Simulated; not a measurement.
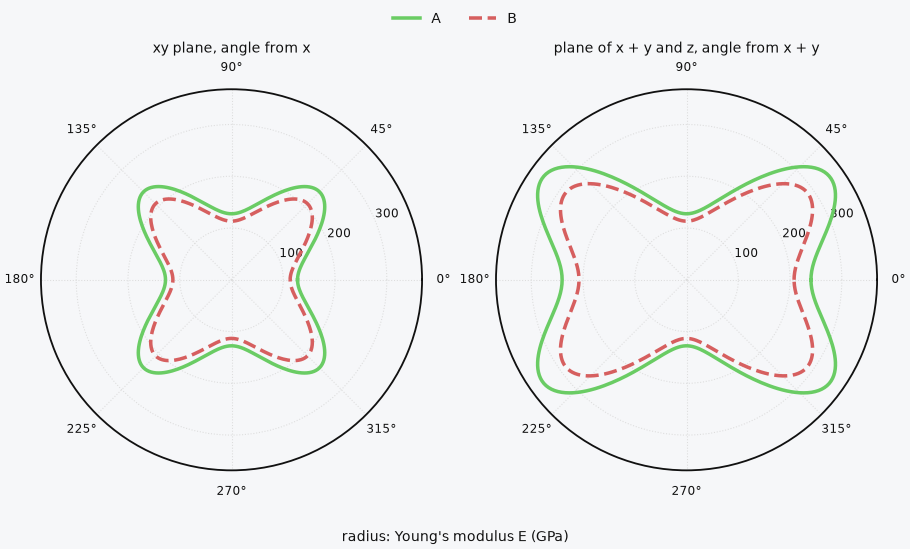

The figure compares two calculations of the directional Young's modulus. The first is for Cu₃Pt, space group Pm-3m (No. 221).

Starting cell:
```
CELL_PARAMETERS angstrom
3.63836 0.00000 0.00000
0.00000 3.63836 0.00000
0.00000 0.00000 3.63836
ATOMIC_POSITIONS crystal
Cu 0.00000 0.50000 0.50000
Cu 0.50000 0.00000 0.50000
Cu 0.50000 0.50000 0.00000
Pt 0.00000 0.00000 0.00000
```

Calculation: elastic stress-strain coefficients at zero temperature from small strains of the given cell, Voigt order xx yy zz yz xz xy, Cartesian axes of the cell vectors; plane waves with PAW datasets, Γ-centred k mesh. Level: PBEsol, no spin polarisation.

- wave cutoff: 420 eV
- k mesh: 12×12×12
- occupations: Fermi–Dirac
- smearing width: 0.15 eV
- ions: relaxed
- strain amplitude: 0.005

In the second, the cell is compressed by 4.0 % in volume, to 11.56 Å³/atom.

> Which of A and B is the second calculation, and what did the change do?

A. The bulk modulus rises from 223.9 to 271.9 GPa (+21 %), the shear modulus rises from 74.1 to 85.7 GPa (+16 %), the least Young's modulus over all directions rises from 113.3 to 127.5 GPa (+13 %) and the largest rises from 287.8 to 340.8 GPa (+18 %). The shift of the bulk modulus amounts to a pressure derivative K′ = −d ln K/d ln V of 4.81.

For both, limits of the calculation: metal sensitive to the k mesh.

Time and hardware: of two timed runs behind this (PBEsol elastic-constant; inputs of 4 atoms), the shorter took 2.2 min of wall time and the longer 2.4 min, on one thread of Arm Neoverse V2. Launch command: `dft run input.yaml --threads 1 --pin off --max-ram 3072MiB --backend cpu --events-out ev --progress --plain --runs-dir out`. The hosts were shared, and the program was a development build.
